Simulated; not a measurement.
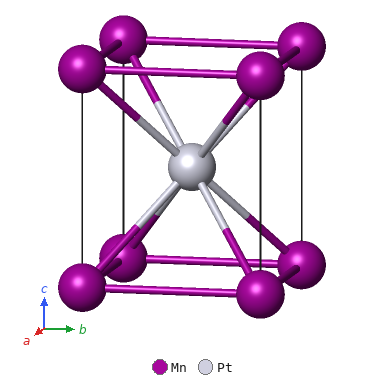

System: MnPt, space group P4/mmm (No. 123). The picture shows the cell.

The given structure:
```yaml
crystal:
  lattice:
    - [2.87608, 0.00000, 0.00000]
    - [0.00000, 2.87608, 0.00000]
    - [0.00000, 0.00000, 3.48793]
  atoms:
    - { symbol: Mn, position: [0.00000, 0.00000, 0.00000] }
    - { symbol: Pt, position: [0.50000, 0.50000, 0.50000] }
```

Computed with an electronic-structure code: one atom of a crystal moved over a plane, all else fixed, by plane-wave density functional theory with PAW datasets, free energies less that of the undisturbed cell. Level: PBEsol, collinear spin.

wave cutoff 420 eV; k mesh 20×20×18; occupations Gaussian; smearing width 0.15 eV; k shift (0, 0, 0) (mesh steps); start relaxed; moved atom 2; direction 1 (0.7071, 0.7071, 0) (Cartesian unit vector); direction 2 (0, 0, 1) (Cartesian unit vector).

Predict the map of the energy change over displacement d2 and displacement d1. The grid: displacement d2 −0.2, −0.1, 0, 0.1, 0.2 Å; displacement d1 −0.2, −0.1, 0, 0.1, 0.2 Å.

At the origin the energy is lower than all eight neighbouring grid points, so a minimum lies at or close to the given structure. The energy change is least, 0.0000 eV/cell, at displacement d2 of 0 Å and displacement d1 of 0 Å, and largest, 0.2868 eV/cell, at displacement d2 of −0.2 Å and displacement d1 of −0.2 Å (and at equivalent points). Near the origin the softest direction lies along displacement d1; the curvature across the valley is 1.5 times that along it.

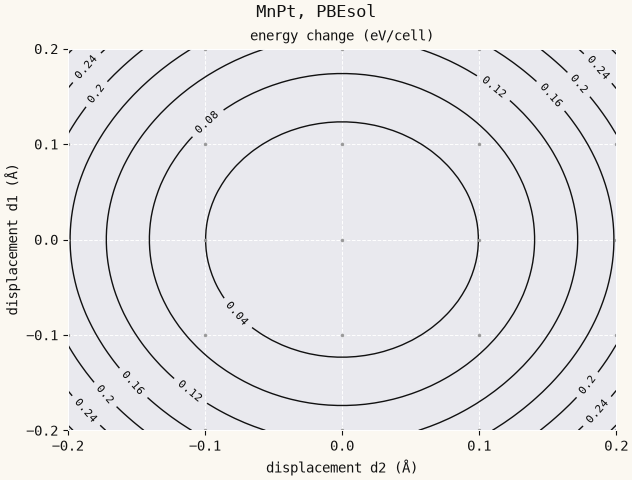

Caveats: state may not be the lowest.

Cost: 9 of the runs behind this (PBEsol single point; inputs of 2 atoms) took 19 to 66 s of wall time each (median 54 s), on 1 to 2 threads of AMD EPYC 9R45 (Zen 5) or Intel Xeon Platinum 8488C (Sapphire Rapids). Launch command of the longest: `dft run input.yaml --threads 2 --pin off --max-ram 5120MiB --backend cpu --events-out ev --progress --plain --runs-dir out`. The hosts were shared, and the program was a development build.
